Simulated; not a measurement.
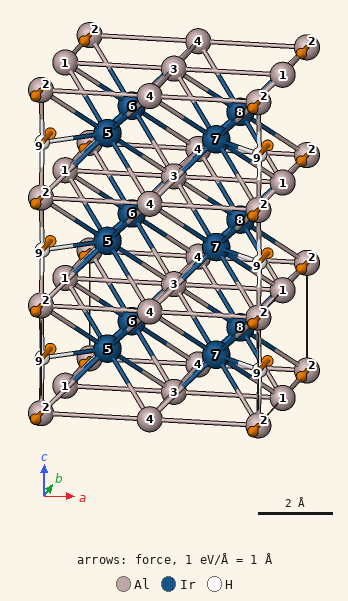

Starting geometry of crystalline Al$_{4}$HIr$_{4}$ (set up in Pmm2) (coarse preliminary run) with the computed forces as orange arrows. The picture is a ball-and-stick view of the cell of the calculation, repeated 1 × 1 × 3 with one cell outlined, seen slightly off an axis.

Case: 1 H put on empty site 1 of 4 host cells, relaxed.

The calculation used DFT PBE, scalar-relativistic, plane waves, PAW.

The input:
```yaml
crystal:
  lattice:
    - [6.0313826635, 0.0, 0.0]
    - [0.0, 6.0313826635, 0.0]
    - [0.0, 0.0, 3.0156913317]
  atoms:
    - { symbol: Al, position: [0.0, 0.5, 0.0] }
    - { symbol: Al, position: [0.0, 0.0, 0.0] }
    - { symbol: Al, position: [0.5, 0.5, 0.0] }
    - { symbol: Al, position: [0.5, 0.0, 0.0] }
    - { symbol: Ir, position: [0.25, 0.25, 0.5] }
    - { symbol: Ir, position: [0.25, 0.75, 0.5] }
    - { symbol: Ir, position: [0.75, 0.25, 0.5] }
    - { symbol: Ir, position: [0.75, 0.75, 0.5] }
    - { symbol: H, position: [0.0, 0.0277777778, 0.5] }
basis:
  ecutwfc: 420
kpoints:
  mp_grid: { grid: [4, 4, 6] }
hamiltonian:
  xc: pbe
scf:
  occupations: { method: gaussian, width: 0.1 }
output:
  forces: true
  stress: true
  eigenvalues: true
relax:
  adjacent_minimum: "off"
  f_tol: 0.0325
  max_steps: 70
  cell: { stress_tol: 0.24 }
```

Command:
```bash
dft run input.yaml --threads 2 --pin off --max-ram 5120MiB --backend cpu --events-out ev --progress --plain --runs-dir out
```

Question: What follows when this structure is relaxed?

Answer: It isn't relaxed: the largest force vector, on H9, is 1.29 eV/Å. The atoms end up moving mostly along the starting forces (cosine between the two patterns 0.91). Over 8 accepted moves (10 points after the start) the energy falls by 215 meV per atom. The largest force component goes from 1.3 to 0.0034 eV/Å. Pressure: 10.28 GPa at the start and 0.03 GPa at the end. The SCF was repeated twice at an unchanged geometry on a basis and grid sized afresh for the cell, which shifted the energy by 1.6 meV per atom at most. H9 moves most relative to the cell: 0.53 Å along +b. Largest moves by element: H 0.53 Å, Al 0.21 Å, Ir 0.06 Å. The drawn cell changes as follows: a 6.031 → 5.831 Å (−3.3 %), b 6.031 → 5.850 Å (−3.0 %), c 3.016 → 3.374 Å (+11.9 %); the volume changes by +4.9 %. Among the contacts that change: Ir6–H9 2.254 → 2.660 Å, Al2–H9 1.517 → 1.912 Å, Ir5–H9 2.017 → 1.681 Å, Al1–Al2 3.016 → 2.755 Å. Among the angles between lasting bonds that change: Al2–H9–Al2 167.3° → 123.9°, Ir5–H9–Ir7 96.7° → 127.9°, Al2–H9–Ir5 94.2° → 101.9°. The space group stays Pmm2 (No. 25). Cost: 95 s on 2 threads of Arm Neoverse V2, with other jobs on the host, peak memory 0.46 GiB.
